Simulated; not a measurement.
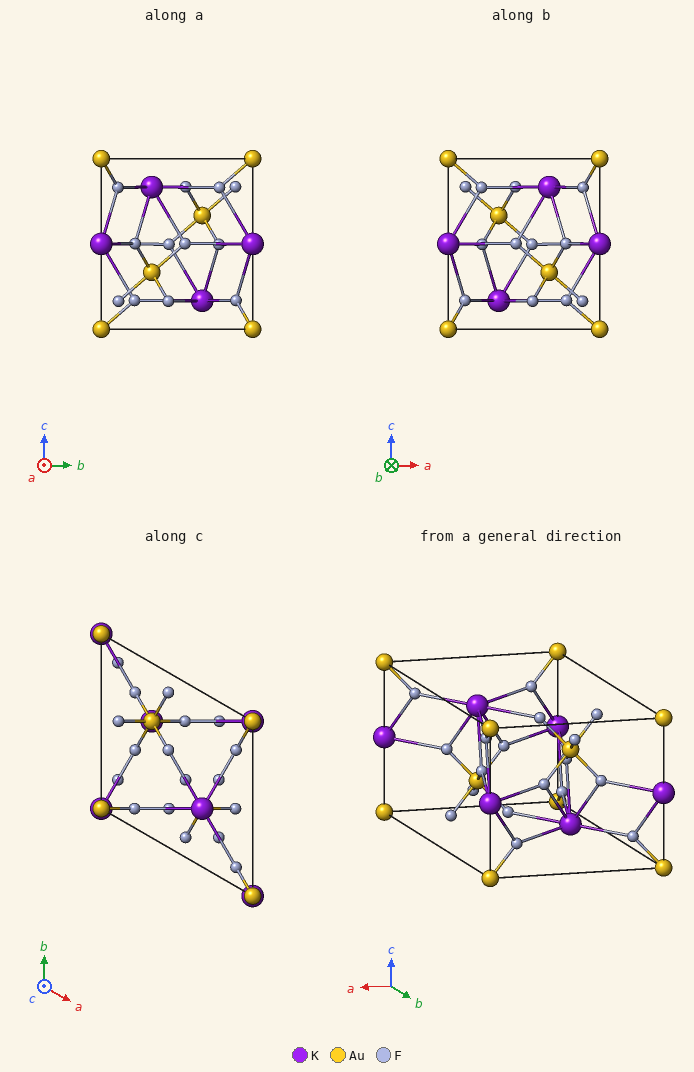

Ball-and-stick representation of a periodic structure, projected along the a axis, along the b axis, along the c axis and from a general direction. The wireframe shows the conventional unit cell.

Cell constants: a = 7.50 Å, b = 7.50 Å, c = 7.31 Å, α = 90.00°, β = 90.00°, γ = 120.00°.

What is the chemical formula?

Answer. KAuF6. The cell holds 3 K, 3 Au, 18 F, counting shared atoms by their share.

Which Bravais lattice does it have?

Answer. Rhombohedral (trigonal R) lattice; the crystal system is trigonal.

What is the coordination of Au?

Answer. Each Au has six F in a distorted octahedral arrangement at about 1.9 Å.

How do the bonded atoms link up through the crystal?

Answer. With all bonds counted the structure is a three-dimensional framework. Leaving out the bonds to K, what remains is separate AuF6 groups.

The model was built from a structure as deposited in the Crystallography Open Database. Earlier steps of the study may have refined or changed the cell and positions. It was run through an electronic-structure code as a DFT input.

At this level of theory the cell isn't at rest (compressed, at 8 GPa and force components up to 1.2 eV/Å), so its distances can differ from those at equilibrium, the more so the softer the solid.

The PBE single point behind this (8 atoms in its input) took 2.6 s of wall time on 4 threads (processor not recorded). Command: `dft run input.yaml --threads 4 --pin off --max-ram 5120MiB --backend cpu --events-out ev --progress --plain --runs-dir out`. The program was a development build.
